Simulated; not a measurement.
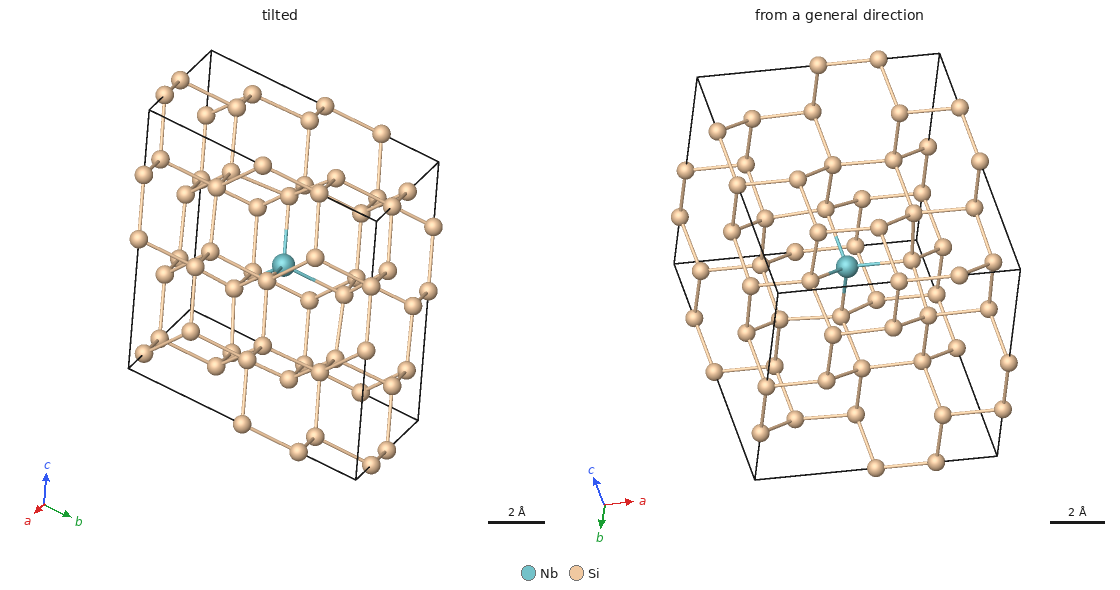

The image is a ball-and-stick drawing of a crystal, viewed slightly off an axis and from a general direction. Lines trace the edges of the supercell. The host is Si, in a cell of 32 sites, and the cell carries a charge of +1.

> Which defect is modelled here, and what are its neighbours?

Niobium on a silicon site (a substitutional impurity). It is bonded to four Si in a tetrahedral arrangement at about 2.5 Å.

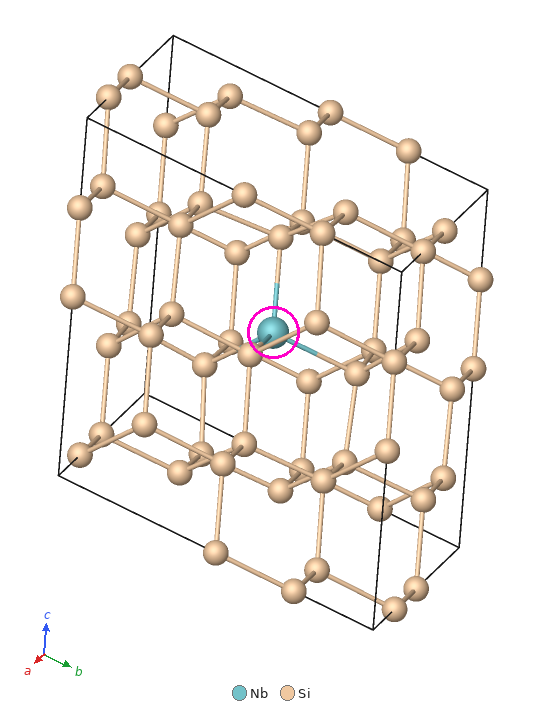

The same cell with a ring at the defect's site.

The atoms were relaxed in the host's cell with the program, DFT PBE, scalar-relativistic, plane waves, PAW.

The PBE relaxation behind this (32 atoms in its input) needed 14 s of wall time on 8 threads of Arm Neoverse V1, with a peak memory of 1 GiB. The machine was shared with other jobs. The program was a development build.
